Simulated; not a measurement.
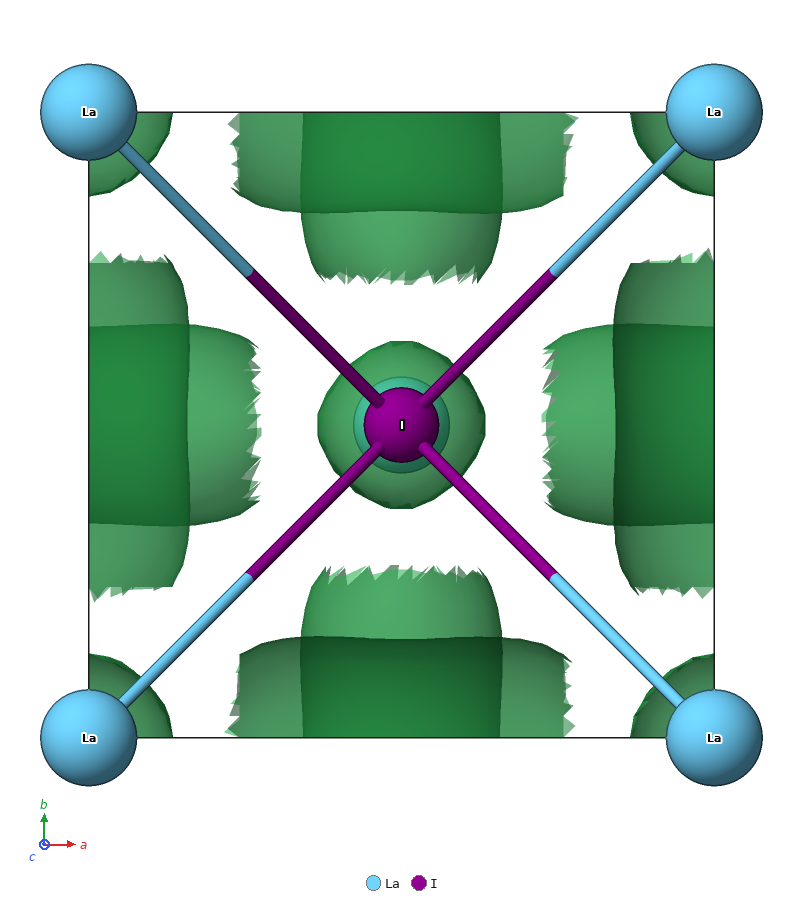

Figure. LaI2. Where the hole sits when 0.1 electron is taken from the 3-atom cell of the calculation (uniform compensating background, atoms fixed); the change of density for each carrier, counted positive where the carrier is: green surfaces at +0.03, none at −0.03 1/Å³, in the conventional cell seen along the c axis (the regions close to the nuclei are left out). Cores are masked to 1.0 Å (La) and 0.9 Å (I).

Space group I4/mmm. It comes out metallic: the primitive cell's electron count is odd and spin wasn't tried, so the real compound may order its spins or charges.

Level of theory: DFT PBE, scalar-relativistic, plane waves, PAW.

Core electrons are frozen (PAW), so the fields are smoothed inside the atomic spheres.

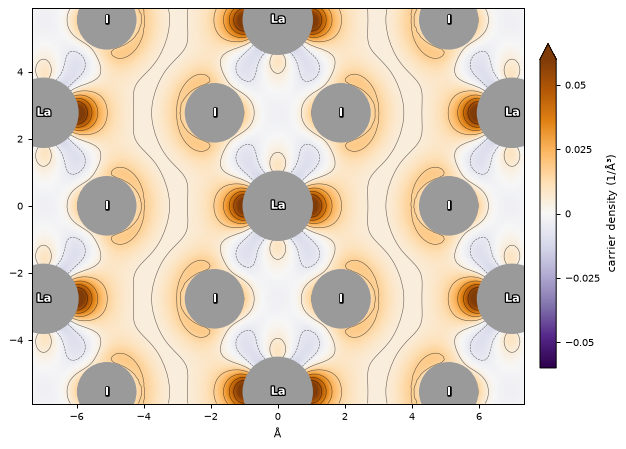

Second picture: a map on the (11̄0) plane of the conventional cell, with grey discs over the atomic cores.

> Describe the change of density.

Summed over atomic cells sized by the Bader volumes, the hole divides as I about 60 % and La about 40 %; the most favoured element is La, which fills 25 % of the volume.
- Over the whole cell, outside the cores, it is densest at the edge of the masked core of La.
- The counter-flow of charge adds up to under 0.1 e for each carrier.
- These are shares of the net change, screening included; the states that take the carrier can be more concentrated.

Of two timed runs behind this (inputs of 3 atoms), the shorter needed 25 s of wall time and the longer 37 s, on one thread of Intel Xeon 6975P-C (Granite Rapids). Launch command: `dft run input.yaml --threads 1 --pin off --max-ram 2560MiB --backend cpu --events-out ev --progress --plain --runs-dir out`. The hosts were shared, and the program was a development build.
